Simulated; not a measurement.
System: CaOsO₃, space group Pm-3m (No. 221).

The given structure:
```
CELL_PARAMETERS angstrom
3.95216 0.00000 0.00000
0.00000 3.95216 0.00000
0.00000 0.00000 3.95216
ATOMIC_POSITIONS crystal
Ca 0.00000 0.00000 0.00000
Os 0.50000 0.50000 0.50000
O 0.50000 0.50000 0.00000
O 0.50000 0.00000 0.50000
O 0.00000 0.50000 0.50000
```

Computed with an electronic-structure code: several magnetic starts of one crystal ranked with cell and atoms relaxed in each order, signs over the magnetic atoms (u up, d down); plane-wave DFT of a periodic cell. Level: PBE.

cell charge 0 e; exact exchange fraction 0; dispersion correction none; potentials PAW default; wave cutoff 420 eV; k mesh 10x10x10; occupation rule Gaussian; occupation width 0.1 eV.

What does the calculation give for the energy above the lowest of each magnetic start? The cases: non-magnetic; ferromagnetic.

Among these starts the lowest is ferromagnetic; non-magnetic is 3.495 meV/atom higher.

```tsv
magnetic start	energy above the lowest (meV/atom)	largest site moment (μB)	final order
non-magnetic	3.495	0.000	non-magnetic
ferromagnetic	0.000	0.535	ferromagnetic
```

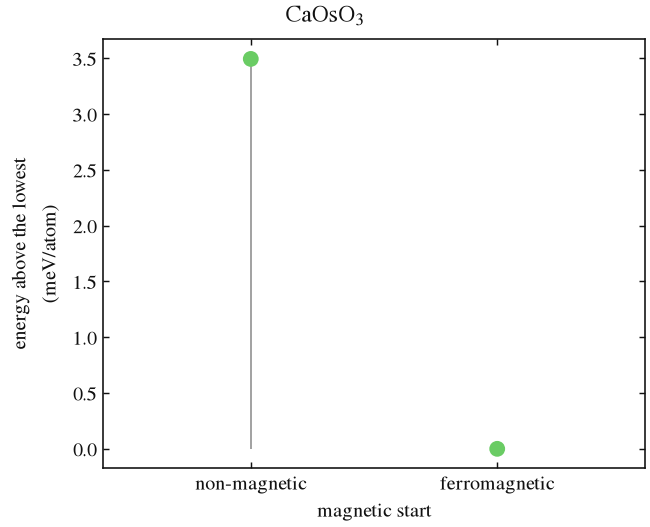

Time and hardware: of two timed runs behind this (PBE cell relaxation; inputs of 5 atoms), the shorter took 35 s of wall time and the longer 82 s, on one thread of Arm Neoverse V1. Launch command: `dft run input.yaml --threads 1 --pin off --max-ram 2560MiB --backend cpu --events-out ev --progress --plain --runs-dir out`. The hosts were shared, and the program was a development build.
